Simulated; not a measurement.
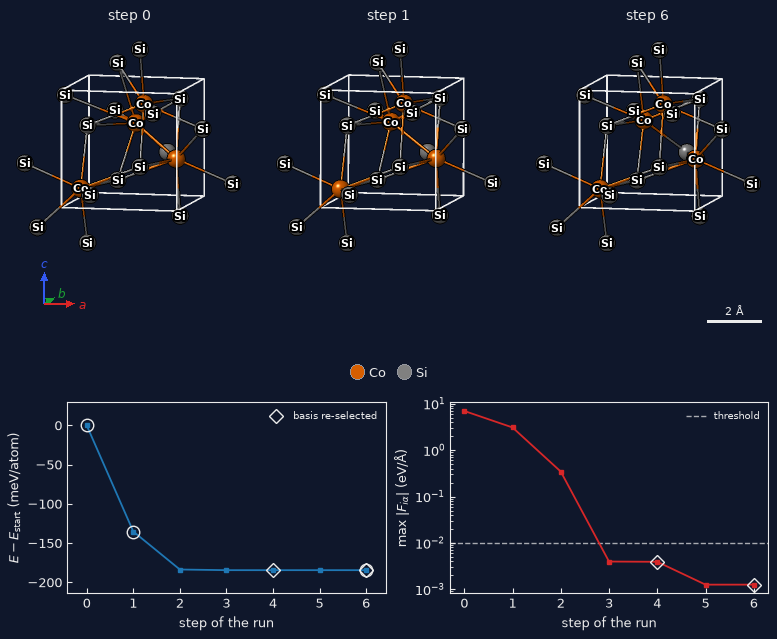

Frames of a relaxation of crystalline CoSi (set up in P1), marked on the history of the run. A ball-and-stick model of the cell of the calculation, seen slightly off an axis.

These are results of an electronic-structure code, DFT PBE, scalar-relativistic, plane waves, PAW, not measurements.

The input:
```yaml
crystal:
  lattice:
    - [4.4308490736, 0.0, 0.0]
    - [0.0, 4.4308490736, 0.0]
    - [0.0, 0.0, 4.4308490736]
  atoms:
    - { symbol: Co, position: [0.1331852205, 0.1418899144, 0.1483861473] }
    - { symbol: Co, position: [0.4378169278, 0.8768840704, 0.6214482643] }
    - { symbol: Co, position: [0.6331852205, 0.3518520906, 0.8583483235] }
    - { symbol: Co, position: [0.8431473967, 0.6418899144, 0.3583483235] }
    - { symbol: Si, position: [0.831326019, 0.8400307129, 0.8465269458] }
    - { symbol: Si, position: [0.6450065982, 0.1537112921, 0.3465269458] }
    - { symbol: Si, position: [0.331326019, 0.6537112921, 0.160207525] }
    - { symbol: Si, position: [0.1450065982, 0.3400307129, 0.660207525] }
basis:
  ecutwfc: 420
kpoints:
  mp_grid: { grid: [8, 8, 8] }
hamiltonian:
  xc: pbe
scf:
  occupations: { method: gaussian, width: 0.15 }
output:
  forces: true
  stress: true
  eigenvalues: true
relax:
  adjacent_minimum: "off"
  f_tol: 0.01
  max_steps: 80
  cell: { stress_tol: 0.1 }
```

Launched with:
```bash
dft run input.yaml --threads 2 --pin off --max-ram 5120MiB --backend cpu --events-out ev --progress --plain --runs-dir out
```

Q: Describe the path.

A: The largest move is that of Co2, 0.39 Å along [−3 −1 1]. Largest moves by element: Co 0.39 Å, Si 0.06 Å. The cell doesn't change. Some distances before and after: Co2–Si5 2.871 → 2.433 Å, Co2–Si6 1.957 → 2.316 Å, Co2–Co4 2.381 → 2.725 Å, Co2–Si5 (another image) 2.015 → 2.335 Å. The space group (tolerance 0.01 Å) goes from P1 (No. 1) to P2_13 (No. 198). Over 4 accepted moves (6 points after the start) the energy falls by 184 meV per atom. Largest force component: 7 eV/Å at the start, 0.0013 eV/Å at the end. Pressure: 9.90 GPa at the start and 0.02 GPa at the end. The SCF was repeated twice at an unchanged geometry on a basis and grid sized afresh for the cell, which shifted the energy by less than 0.05 meV per atom at most. Cost: 7.1 min on 2 threads of Intel(R) Xeon(R) Platinum 8375C CPU @ 2.90GHz (Ice Lake), with other jobs on the host, peak memory 1.1 GiB. Energy changes below include the shifts from bases selected anew. From step 0 to 1: Co2 moves most (0.17 Å), volume +0.7 %, energy −135 meV per atom. From step 1 to 6: Co2 moves most (0.22 Å), volume −0.7 %, energy −49.2 meV per atom.

```csv
step,"E − E(0), meV/atom","largest force component, eV/Å","pressure, GPa","volume, Å³/atom",note
0,0.00,6.9857,9.90,10.874,
1,-135.16,3.0786,2.10,10.945,
2,-183.55,0.3449,0.63,10.848,
3,-184.39,0.0040,-0.07,10.876,
4,-184.39,0.0039,-0.08,10.876,"same geometry, new basis"
5,-184.39,0.0013,0.02,10.872,
6,-184.39,0.0013,0.02,10.872,"same geometry, new basis"
```

Limits of the set-up: an element that often carries a moment was run without spin polarisation.
